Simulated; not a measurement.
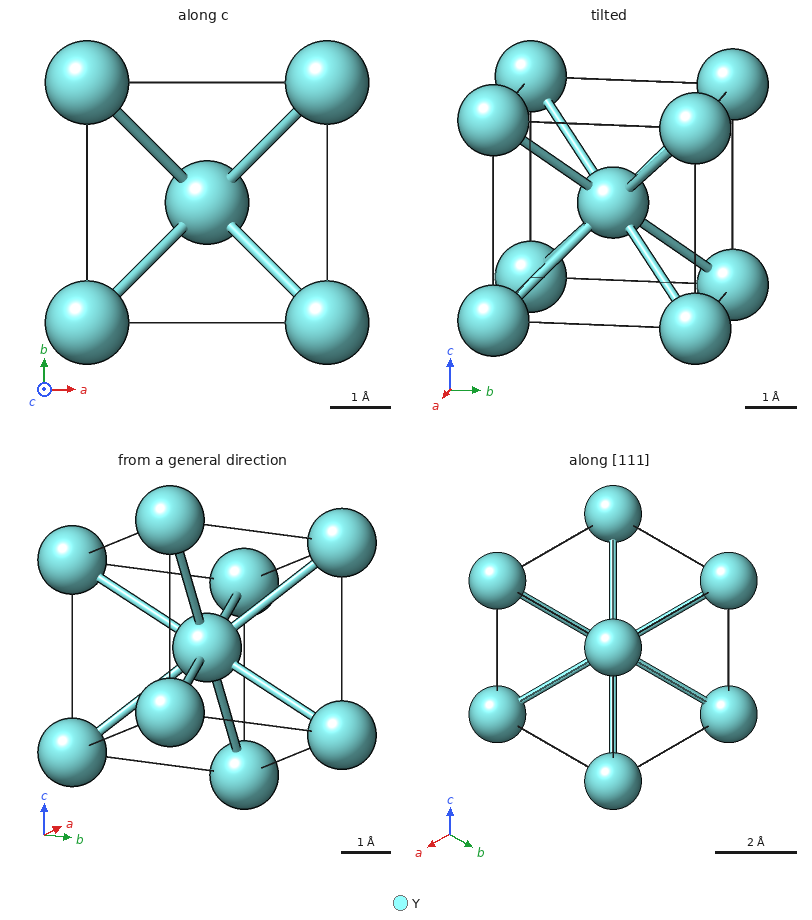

We look at a ball-and-stick model of the crystal along the c axis, slightly off an axis, from a general direction and along [111]. The wireframe shows the conventional unit cell.

Pairs joined by sticks: Y–Y up to 3.92 Å (cut-off distances).

**How many atoms does the box hold, once sharing is allowed for?**

2 (yttrium), counting shared atoms by their share.

**State the lattice type.**

Body-centred cubic.

**What is the coordination of Y?**

Each Y has eight Y in a cubic arrangement at about 3.5 Å.

**What is the topology of the bonding, in broad terms?**

The bonds build a three-dimensional framework.

Origin of the cell: a structure as deposited in the Crystallography Open Database, with elements exchanged, so it need not be a known form of the compound. The structure drawn was relaxed with DFT PBE, scalar-relativistic, plane waves, PAW.

The PBE cell relaxation behind this (3 atoms in its input) took 25 s of wall time on one thread of Intel Xeon 6975P-C (Granite Rapids), with a peak memory of 0.72 GiB. The host was shared, so the time is rough. The program was a development build.
